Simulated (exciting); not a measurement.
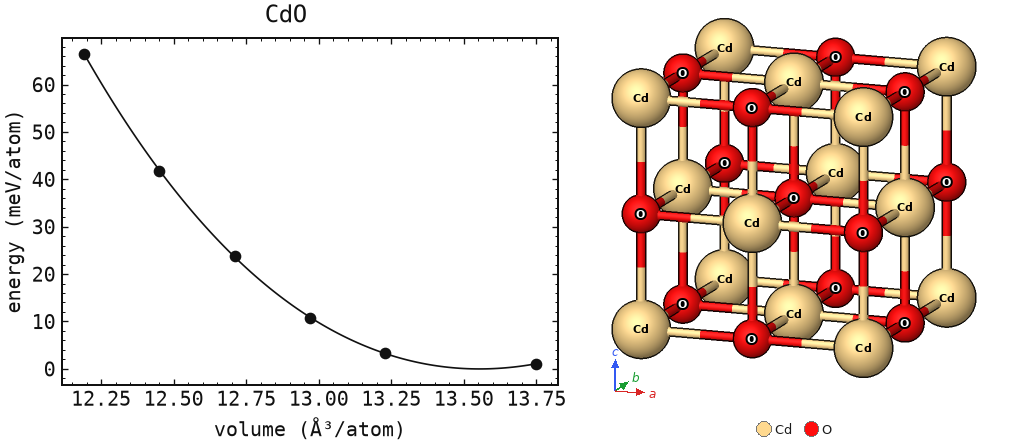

The picture above shows the energy against volume for CdO, space group Fm-3m (No. 225). The conventional cell is drawn beside the plot.

Cell as given: a = 3.323 Å, b = 3.323 Å, c = 3.323 Å, α = 60.00°, β = 60.00°, γ = 60.00°; 2 atoms.

Computed with exciting sodium: all-electron LAPW DFT, no spin polarisation; energies at scaled volumes of the given cell, shape and fractions fixed, counted from the fit's minimum, third-order Birch-Murnaghan fit. Level: PBE.

```tsv
setting	value
k mesh	10×10×10
occupations	Fermi–Dirac
smearing width	0.05 eV
potentials	all electron LAPW+lo, shipped species files
program settings	rgkmax 7
```

### Give the fitted equation-of-state parameters.

A third-order Birch–Murnaghan fit gives V0 = 13.55 Å³/atom, B0 = 128 GPa and B′ = 4.5.

The computed values:

| volume (Å³/atom) | energy (meV/atom) |
| --- | --- |
| 12.19 | 66.45 |
| 12.45 | 41.82 |
| 12.71 | 23.74 |
| 12.97 | 10.81 |
| 13.23 | 3.28 |
| 13.75 | 1.08 |

Timing: 6 of the runs behind this (PBE equation of state; inputs of 2 atoms) took 73 s to 1.7 min of wall time each (median 86 s), on one thread of Intel Xeon 6975P-C (Granite Rapids). Launch command: `OMP_NUM_THREADS=1 exciting_smp`. The hosts were shared with other jobs, which can slow a run.
